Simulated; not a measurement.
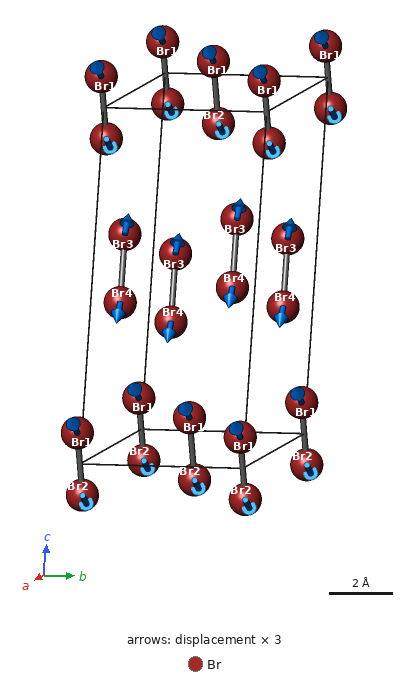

A relaxation of solid Br (a generated structure, set up in C2/m) (coarse preliminary run). The starting structure is drawn; blue arrows show the displacements (the part carried along by the change of the cell is left out), 3 times their true length.

A ball-and-stick model of the conventional cell (2 times the calculation's cell), seen slightly off an axis. Lengths and directions refer to the drawn axes.

Case: F → Br on all its sites, cell and atoms relaxed.

These are results of DFT PBE+D3(BJ), scalar-relativistic, plane waves, PAW, not measurements. Set-up: plane-wave cutoff 420 eV; k-point mesh 4 × 4 × 2; occupations gaussian; smearing width 0.1 eV; no spin polarisation; cell and atoms relaxed; force threshold 0.05 eV/Å; at most 60 steps.

Q: Describe the change and its energy.

A: The largest moves relative to the cell, 0.38 Å, are those of Br1 and Br2. Br2 goes roughly along [−2 0 −1]. Cell: a 9.278 → 7.223 Å (−22.2 %), b 5.344 → 4.054 Å (−24.1 %), c 11.647 → 9.537 Å (−18.1 %), β 108.1° → 110.9°. Volume −52.5 %. Near-neighbour distances that change, for instance: Br1–Br4 4.426 → 3.013 Å, Br1–Br2 2.236 → 2.375 Å, Br3–Br4 2.234 → 2.352 Å. The space group stays C2/m (No. 12). The energy falls by 205 meV per atom in 12 accepted moves (14 points after the start). The largest force component goes from 1.2 to 0.0061 eV/Å. Pressure: 0.67 GPa at the start and −0.02 GPa at the end. The line search rejected the trial step at point 10 of the run, counted from 0. At 1 point the geometry stayed and the basis and grid were re-selected for the new cell (energy shift of 0.7 meV per atom at most each time).

Run time: the PBE+D3(BJ) cell relaxation behind this (4 atoms in its input) needed 59 s of wall time on one thread of Arm Neoverse V1, with a peak memory of 0.43 GiB. The command was `dft run input.yaml --threads 1 --pin off --max-ram 2560MiB --backend cpu --events-out ev --progress --plain --runs-dir out`. The host was shared, so the time is rough. The program was a development build.
